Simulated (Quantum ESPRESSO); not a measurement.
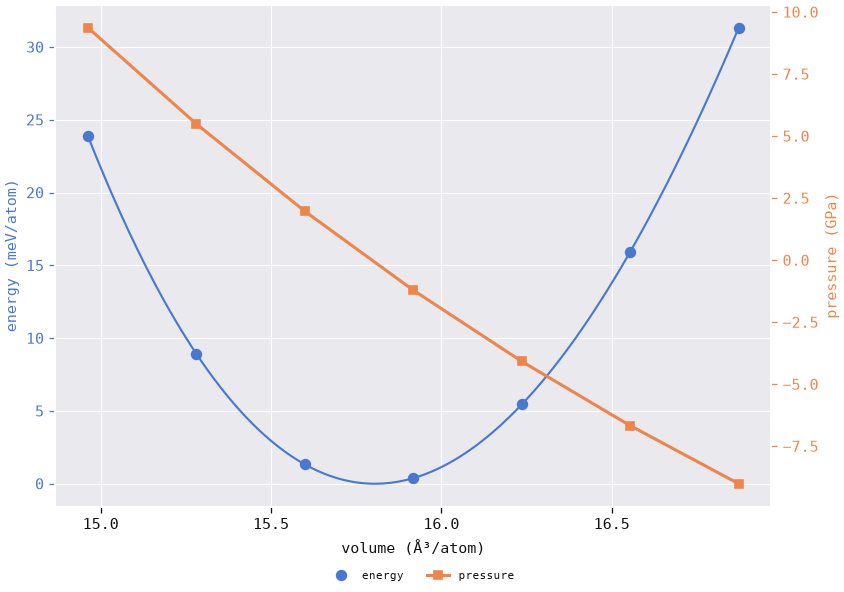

The picture above shows the energy and pressure against volume for SiO₂, space group R32 (No. 155).

Cell as given: a = 5.284 Å, b = 5.284 Å, c = 5.284 Å, α = 97.60°, β = 97.60°, γ = 97.60°; 9 atoms.

How it was computed, with Quantum ESPRESSO 7.5: plane-wave DFT, no spin polarisation; energies at scaled volumes of the given cell, shape and fractions fixed, counted from the fit's minimum, third-order Birch-Murnaghan fit. Level: LDA.

- k mesh: 5×5×5
- occupations: Fermi–Dirac
- smearing width: 0.05 eV
- potentials: GBRV 1.5 LDA
- wave cutoff: 612.3 eV
- density cutoff: 4898 eV

How stiff is the solid, and where is its volume at rest?

Answer. A third-order Birch–Murnaghan fit gives V0 = 15.80 Å³/atom, B0 = 155 GPa and B′ = 4.1.

Read off the course of the pressure.

Answer. It falls from 9.37 GPa at volume 14.96 Å³/atom to −9.01 GPa at 16.87 Å³/atom, and changes sign near 15.80 Å³/atom.

Keep in mind: the atomic fractions, and in a volume scan the shape, are frozen while scaling, which makes layered, chain and framework solids too stiff.

The LDA equation of state behind this (9 atoms in its input) needed 5.9 min (wall time) on 2 MPI ranks of Arm Neoverse V1. Command: `OMP_NUM_THREADS=1 mpirun -n 2 pw.x -nk 2 -in pw.in > pw.out`. The host was shared, so the time is rough.
